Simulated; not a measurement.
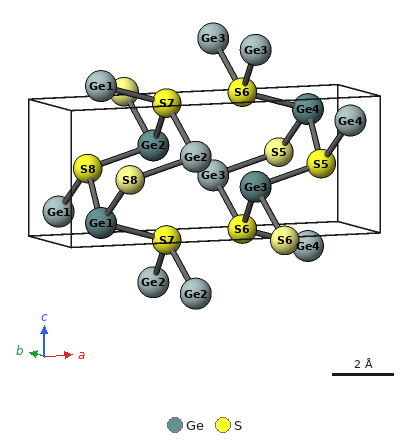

*The structure (ball-and-stick view of the cell of the calculation, seen slightly off an axis; neighbours outside the cell are drawn fainter; atoms are numbered from 1 in the order of the input).*

Near neighbours in the crystal (not all of them lie inside the picture): Ge has 3 S at 2.46 Å; S has 3 Ge at 2.46 Å.

**Run report: GeS, single-point calculation**

The run: single-point calculation of GeS (Pnma, 8 atoms in the cell). Method and program: DFT, LDA, dispersion d3bj, plane waves, PAW, no spin polarisation.

The structure derives from an entry of the Crystallography Open Database. Figures and captions count atoms from 1; the log counts them from 0 in places.

Input:
```yaml
crystal:
  lattice:
    - [11.1762799402, 0.0, 0.0]
    - [0.0, 3.6628806318, 0.0]
    - [0.0, 0.0, 4.5914493182]
  atoms:
    - { symbol: Ge, position: [0.1311412424, 0.25, 0.1441736794] }
    - { symbol: Ge, position: [0.3688587576, 0.75, 0.6441736794] }
    - { symbol: Ge, position: [0.6311412424, 0.25, 0.3558263206] }
    - { symbol: Ge, position: [0.8688587576, 0.75, 0.8558263206] }
    - { symbol: S, position: [0.8431929845, 0.25, 0.5025300709] }
    - { symbol: S, position: [0.6568070155, 0.75, 0.0025300709] }
    - { symbol: S, position: [0.3431929845, 0.25, 0.9974699291] }
    - { symbol: S, position: [0.1568070155, 0.75, 0.4974699291] }
basis:
  ecutrho_ratio: 6
kpoints:
  mp_grid: { grid: [4, 8, 6] }
hamiltonian:
  xc: lda
  dispersion: d3bj
scf:
  occupations: { method: gaussian, width: 0.02 }
output:
  forces: true
  eigenvalues: true
  stress: true
```

Launch command:
```bash
dft run input.yaml --threads 2 --pin off --max-ram 5120MiB --backend cpu --events-out ev --progress --plain --runs-dir out
```

Log:
```
Warning: the engine holds no damping parameters fitted to this dispersion correction and functional, so the run takes those fitted to pbe (hamiltonian.dispersion, under Limitations)
Engine: dft, aarch64-unknown-linux-gnu
Pseudopotentials: kind: paw
Pseudopotential: Ge, paw, valence charge 14, recommended cutoff 420 eV (normal), Ge.paw
Pseudopotential: S, paw, valence charge 6, recommended cutoff 420 eV (normal), S.paw
Functional definition: SPW92
  exchange = slater_x
  correlation = pw_c
Crystal: 8 atoms, lattice volume = 187.962 Å³
Basis set: ecut = 420 eV, 3671 PW (Γ)
Bands: 48, of which v1, the nominal top of the filled ones, is band 40 counted from 1 (39 counted from 0)
Symmetry: 8 space group operations
Space group: Pnma (ITA 62), of the structure as read, at distance tolerance 5.7e-5 Å
k-points: 60 of 192
Non-local potential: Ge, projectors of the file, l = 0: 2, l = 1: 2, l = 2: 3, l = 3: 1
Non-local potential: S, projectors of the file, l = 0: 2, l = 1: 2, l = 2: 2
PAW form: soft (Blöchl's): semilocal exchange-correlation on the pseudo side does not see the compensation charge
PAW frozen core: Ge, regenerated for the run's functional, and the local potential with it (the file was generated under x = pbe(κ = 0.804, μ = 0.2195149727645171), c = pbe(β = 0.06672455060314922))
PAW frozen core: S, regenerated for the run's functional, and the local potential with it (the file was generated under x = pbe(κ = 0.804, μ = 0.2195149727645171), c = pbe(β = 0.06672455060314922))
PAW one-centre angular grid: Ge, 590 points (default); XC on 64 Gauss nodes
PAW one-centre angular grid: S, 110 points (default); XC on 64 Gauss nodes
Initial density: superposition of atomic densities (neutral atoms: chi_scale 0, normalization atom), corrected by the library's trained network
Initial wavefunctions: pseudopotential atomic-orbital guess
Functional: x = slater, c = lda
SCF iter   1: F=—  HF=-20345.280233 eV  |F-HF|=—  |Δ(HF+E_count)|=         —  Δρ=6.14e-3  dr2=1.17e-1  ethr=1.77e-3  ⟨swp⟩=6.6  Hψ=11058  notcnv=0
preconditioner: auto → Resta (q_TF=auto, 2.366 Å⁻¹)  ε∞=5.1  [insulator: Δε(μ)=1.108 eV  Ē_g=8.477 eV  σ=0.020 eV  W_gap=1.00  n_scr=44 (ndim 8)  ℏωp=17.1 eV  f_vac=0.005  D(μ)=0.00/eV (n_scr^D=0)  ε∞_Penn≈5.1]
SCF iter   2: F=—  HF=-20345.249193 eV  |F-HF|=—  |Δ(HF+E_count)|=   3.10e-2  Δρ=2.68e-3  dr2=1.17e-2  ethr=1.46e-4  ⟨swp⟩=2.0  Hψ=3744  notcnv=0  defer=182
SCF iter   3: F=—  HF=-20345.245608 eV  |F-HF|=—  |Δ(HF+E_count)|=   3.58e-3  Δρ=8.61e-4  dr2=1.11e-3  ethr=1.46e-5  ⟨swp⟩=2.1  Hψ=3512  notcnv=0  defer=122
automatic band count: iteration 3 solves 47 bands in place of 48: the levels show a gap, and the empty bands left out lie too high to hold charge; the band table lists the bands solved (type scf.n_extra_bands for more)
SCF iter   4: F=—  HF=-20345.245398 eV  |F-HF|=—  |Δ(HF+E_count)|=   2.11e-4  Δρ=1.93e-4  dr2=6.13e-5  ethr=1.39e-6  ⟨swp⟩=2.0  Hψ=5098  notcnv=0  defer=122
SCF iter   5: F=—  HF=-20345.245292 eV  |F-HF|=—  |Δ(HF+E_count)|=   1.05e-4  Δρ=6.89e-5  dr2=9.80e-6  ethr=7.66e-8  ⟨swp⟩=2.0  Hψ=5098  notcnv=0  defer=122
SCF iter   6: F=—  HF=-20345.245293 eV  |F-HF|=—  |Δ(HF+E_count)|=   4.58e-7  Δρ=1.22e-5  dr2=3.78e-7  ethr=1.23e-8  ⟨swp⟩=2.0  Hψ=3494  notcnv=0  defer=122
SCF iter   7: F=-20345.245293 eV  HF=-20345.245293 eV  |F-HF|=4.69e-10  |Δ(HF+E_count)|=   3.52e-8  Δρ=1.73e-6  dr2=6.36e-9  ethr=1.25e-10  ⟨swp⟩=8.1  Hψ=10697  notcnv=0
SCF 1 converged in 7 iterations: F = -20345.245293 eV  dr2 = 6.36e-9
  greatest PAW one-centre occupation: 0.999 electrons in one spin orbital (limit 2), on the Ge atom at site 3 (counted from 0), in its partial waves of l = 2
SCF converged after 7 iterations
Free energy (F): -20345.245293 eV
Harris-Foulkes:  -20345.245293 eV  (|F-HF|=4.69e-10)
Internal energy: -20345.245293 eV  (E = F + TS)
E sigma→0 (E₀):  -20345.245293 eV
Fermi energy:    6.245748 eV
--- Per-component energies (eV) ---
  E_band       = -746.540033
  E_kinetic    = 860.433259
  E_local      = -10925.858378  (includes V_loc(G=0)·N_el)
  E_nonlocal   = 1786.859869
  E_hartree    = 4694.826528
  E_xc         = -680.540353
  E_vxc        = -603.921798  (∫ρ·V_xc dr)
  E_paw        = -10020.749809  (= ΣΔE_a)
  E_vpaw       = -1253.708342  (= ΣTr[D̂ρ^β])
  E_aug_tail   = 0.000245  (compensation charges beyond the density's cutoff)
  E_ewald      = -6066.017644
  E_disp       = -2.445105  (pairwise vdW)
  E_core_change = 8.246095  (= ΣΔE_core)
  E_smearing   = -0.000000  (= −TS)
  E_closure    = -0.000000  (closes the sum)
  Σ components = -20345.245293   (vs F -20345.245293, Δ=0.00e0)
--- Forces (eV/Å), atoms counted from 1 ---
  atom   1  Ge     0.18403629     0.00000000     0.14705563
  atom   2  Ge    -0.18403629     0.00000000     0.14705563
  atom   3  Ge     0.18403629     0.00000000    -0.14705563
  atom   4  Ge    -0.18403629     0.00000000    -0.14705563
  atom   5  S     -0.11875462     0.00000000     0.13707520
  atom   6  S      0.11875462     0.00000000     0.13707520
  atom   7  S     -0.11875462     0.00000000    -0.13707520
  atom   8  S      0.11875462     0.00000000    -0.13707520
  max |Σ_I F_I| component: 4.16e-17 eV/Å
--- Stress (GPa, compression-positive) ---
       -6.721015       0.000000       0.000000
        0.000000      -7.094593       0.000000
        0.000000       0.000000      -6.983909
  P = ⅓ Tr σ = -6.9332 GPa (-69.332 kbar)
--- Band table (eV; the first three rows and the last of 60) ---
  k-point 0: bands = ["-18.8053", "-18.8043", "-18.7995", "-18.7988", "-18.7971", "-18.7968", "-18.7950", "-18.7947", "-18.7651", "-18.7643", "-18.7588", "-18.7582", "-18.7565", "-18.7535", "-18.7518", "-18.7488", "-18.7423", "-18.7405", "-18.7381", "-18.7364", "-8.4135", "-8.2212", "-6.8817", "-6.5672", "-2.3726", "-2.0394", "0.2221", "0.5272", "0.7277", "1.8436", "1.8529", "2.3882", "2.6554", "2.8436", "3.7558", "3.8652", "4.1295", "4.7627", "4.9881", "5.6551", "6.8364", "8.0464", "8.2176", "8.4348", "8.6051", "8.7070", "9.4956"]
  k-point 1: bands = ["-18.8049", "-18.8039", "-18.7998", "-18.7991", "-18.7972", "-18.7967", "-18.7953", "-18.7949", "-18.7643", "-18.7637", "-18.7589", "-18.7584", "-18.7563", "-18.7537", "-18.7516", "-18.7490", "-18.7420", "-18.7403", "-18.7384", "-18.7367", "-8.3005", "-8.1124", "-6.9393", "-6.6622", "-2.5727", "-2.0764", "-0.5185", "-0.0960", "1.0402", "2.2389", "2.4908", "2.7646", "2.7914", "2.9454", "3.8451", "4.0804", "4.2097", "4.4958", "5.0814", "5.4713", "7.0383", "7.8536", "8.2376", "8.3226", "8.3654", "9.0288", "9.2045"]
  k-point 2: bands = ["-18.8037", "-18.8029", "-18.8008", "-18.8001", "-18.7971", "-18.7964", "-18.7960", "-18.7954", "-18.7626", "-18.7622", "-18.7595", "-18.7591", "-18.7557", "-18.7542", "-18.7510", "-18.7495", "-18.7412", "-18.7398", "-18.7391", "-18.7377", "-7.9857", "-7.8083", "-7.1583", "-6.9532", "-2.7114", "-2.0482", "-1.5995", "-0.9595", "1.5204", "2.8353", "3.0609", "3.2210", "3.2893", "3.5287", "3.7281", "3.8995", "3.9848", "5.0586", "5.0627", "5.4026", "7.1533", "7.6493", "7.6834", "8.0110", "8.4647", "8.8743", "9.5045"]
  k-point 59: bands = ["-18.8046", "-18.8046", "-18.8046", "-18.8046", "-18.7896", "-18.7896", "-18.7896", "-18.7896", "-18.7616", "-18.7616", "-18.7616", "-18.7616", "-18.7564", "-18.7564", "-18.7564", "-18.7564", "-18.7352", "-18.7352", "-18.7352", "-18.7352", "-6.6589", "-6.6589", "-6.6589", "-6.6589", "-2.2558", "-2.2558", "-2.2558", "-2.2558", "1.4332", "1.4332", "1.4332", "1.4332", "1.8732", "1.8732", "1.8732", "1.8732", "4.3950", "4.3950", "4.3950", "4.3950", "8.4912", "8.4912", "8.4912", "8.4912", "9.8618", "9.8618", "9.8618"]
```

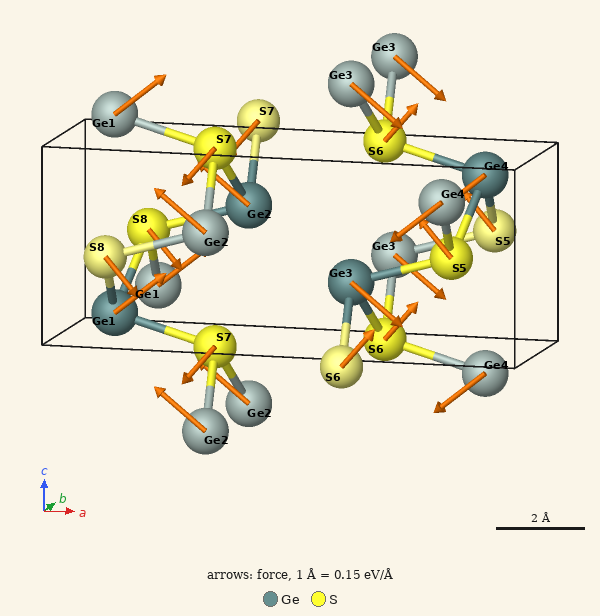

*Forces on the atoms as orange arrows (ball-and-stick view of the cell of the calculation, seen slightly off an axis; neighbours outside the cell are drawn fainter; atoms are numbered from 1 in the order of the input).*

The largest act on all 4 Ge atoms (0.24 eV/Å); all 4 S atoms (0.18 eV/Å). The geometry is not a stationary point of this energy.

Results in brief:

- outcome: converged
- space group (tolerance 0.01 Å): Pnma (62)
- electrons treated: 80
- free energy: −20345.2453 eV
- Fermi energy: 6.246 eV
- gap on the k-point mesh: 1.18 eV
- pressure: −6.93 GPa
- largest force (length of the vector): 0.236 eV/Å
- hardware: 2 threads of Arm Neoverse V1, 24 GiB of memory available, shared host
- wall time: 16 s (CPU time 31 s)
- peak memory: 0.69 GiB

Remarks:

Settings chosen away from the usual ones: hamiltonian.xc set to lda (from pbe); basis.ecutrho_ratio set to 6; basis.ecutwfc removed. Notes on the run: the dispersion correction has no parameters fitted for this combination and takes those fitted for PBE. The cell is under a tension of 6.9 GPa at this level, so it is not at its equilibrium volume.
